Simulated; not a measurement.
Geometry relaxation, with input and output: Hf3O7 (part 4 of 4)

The same run, continued: Hf3O7 (slab, 10 atoms in the cell); DFT PBEsol, scalar-relativistic, plane waves, PAW, spin-polarised; cutoff 420 eV, 8×8×1 k-mesh, Gaussian smearing of 0.05 eV, collinear spins. The structure derives from an entry of the Crystallography Open Database. The input holds or restrains some coordinates. It belongs to a series of runs on one base structure; here: O put at a top Hf site.

Geometry of the input (Å; fractional positions):
```
3.5666  0.0000  0.0000
0.0000  3.5666  0.0000
0.0000  0.0000  25.3049
O  0.5000  0.0000  0.3359
O  0.0000  0.5000  0.3359
Hf 0.5000  0.5000  0.3857
O  0.0000  0.5000  0.4356
O  0.5000  0.0000  0.4356
Hf 0.0000  0.0000  0.4783
O  0.5000  0.0000  0.5368
O  0.0000  0.5000  0.5368
Hf 0.5000  0.5000  0.5758
O  0.5000  0.5000  0.6714
```

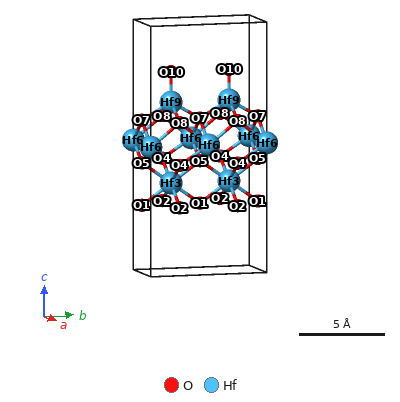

**Figure 1.** The geometry at step 6 of the log (ball-and-stick view of the 1 × 2 repeat of the cell, with the vacuum cut short, seen slightly off an axis; atoms are numbered from 1 in the order of the input).

### Remarks

The electronic state found may not be the lowest one. Notes on the run: a screening estimate came out negative during mixing; the exchange-correlation potential is rough where the density is thin. Spin–orbit coupling is left out, which matters for Hf.

Run time: the PBEsol relaxation behind this (10 atoms in its input) took 7.7 min of wall time on 2 threads of Arm Neoverse V2, with a peak memory of 0.99 GiB. Command: `dft run input.yaml --threads 2 --pin off --max-ram 5120MiB --backend cpu --events-out ev --progress --plain --runs-dir out`. The host was shared with other jobs. The program was a development build.
